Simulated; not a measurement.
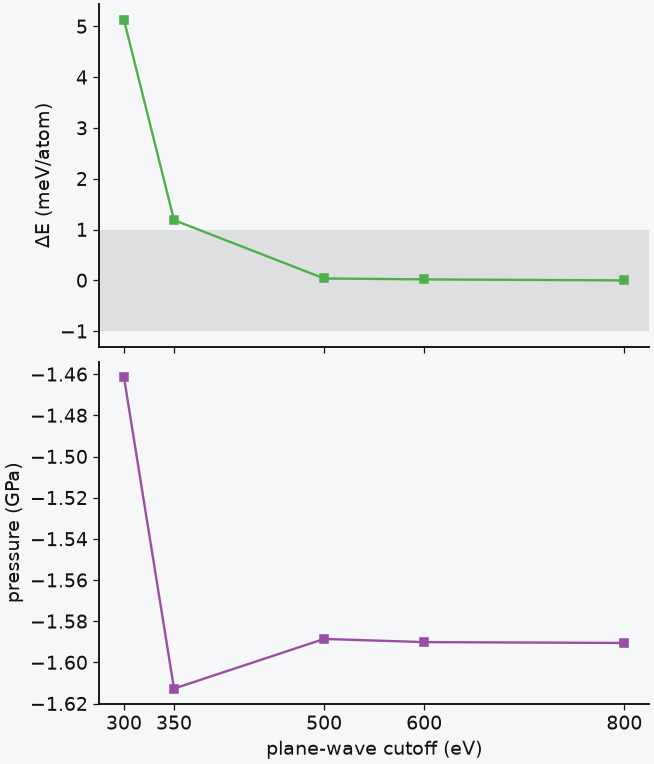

Convergence test: the plane-wave cutoff (density cutoff scaled with it) is varied and all else is held.
Be (P6_3/mmc, 2 atoms in the cell); the program, DFT, PBEsol, PAW with the program's default frozen-core files, scalar-relativistic; 21×21×11 k-mesh, Fermi–Dirac smearing of 0.05 eV.
ΔE is the free energy less its value at the largest setting, 800 eV.
Dashed lines or grey bands mark the tolerance: 1 meV/atom.
The pressure holds the program's Pulay correction for the finite basis; without it, low cutoffs would be much further off.

**What is enough for the free energy to 1 meV/atom?**

The free energy is within 1 meV/atom of the largest setting's value from 500 eV on. It is off by +5.1 meV/atom at 300 eV and +1.2 meV/atom at 350 eV. The smaller bases give higher energies, which fall towards the limit as the basis grows.

**And the pressure, to 0.1 GPa?**

The pressure is within 0.1 GPa of the largest setting's value from 350 eV on. It is −1.46 GPa at 300 eV and −1.59 GPa at 800 eV.

Cost: 5 timed runs behind this (inputs of 2 atoms) took 1.4 to 3.4 s of wall time each (median 2.1 s), on one thread (processor not recorded). The program was a development build.
